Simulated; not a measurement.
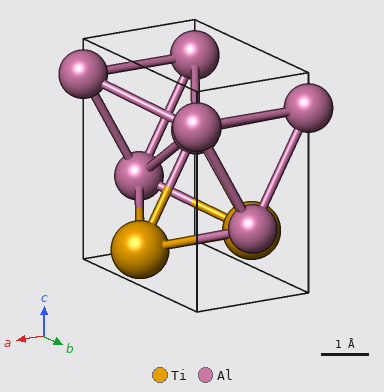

Crystal structure, ball-and-stick style, seen from a general direction. The wireframe shows the conventional unit cell.

Caption:

- Composition: TiAl3.
- It is primitive orthorhombic, space group Pmm2 (No. 25).
- Cell content 1 Ti, 3 Al; Z = 1.
- Ti is linked to ten Al and two Ti in an anticuboctahedral arrangement (about 2.9 Å to Al, 2.8 Å to Ti). Al takes three kinds of site: 1d with eight Al and four Ti in an anticuboctahedral arrangement (about 2.8 to 2.9 Å to Al, 2.8 Å to Ti); 1c with eight Al and four Ti in an anticuboctahedral arrangement (about 2.8 to 2.9 Å to Al, 2.9 Å to Ti); 1a with ten Al and two Ti in an anticuboctahedral arrangement (about 2.8 to 2.9 Å to Al, 2.8 Å to Ti).
- The bonds build a three-dimensional framework.

Its origin is a structure listed in the Materials Project. The geometry is the end of a relaxation with DFT PBE, scalar-relativistic, plane waves, PAW.

Cost: the PBE cell relaxation behind this (4 atoms in its input) needed 3.3 min (wall time) on one thread of Intel Xeon Platinum 8259CL (Skylake/Cascade Lake), with a peak memory of 0.71 GiB. The host was shared with other jobs. The program was a development build.
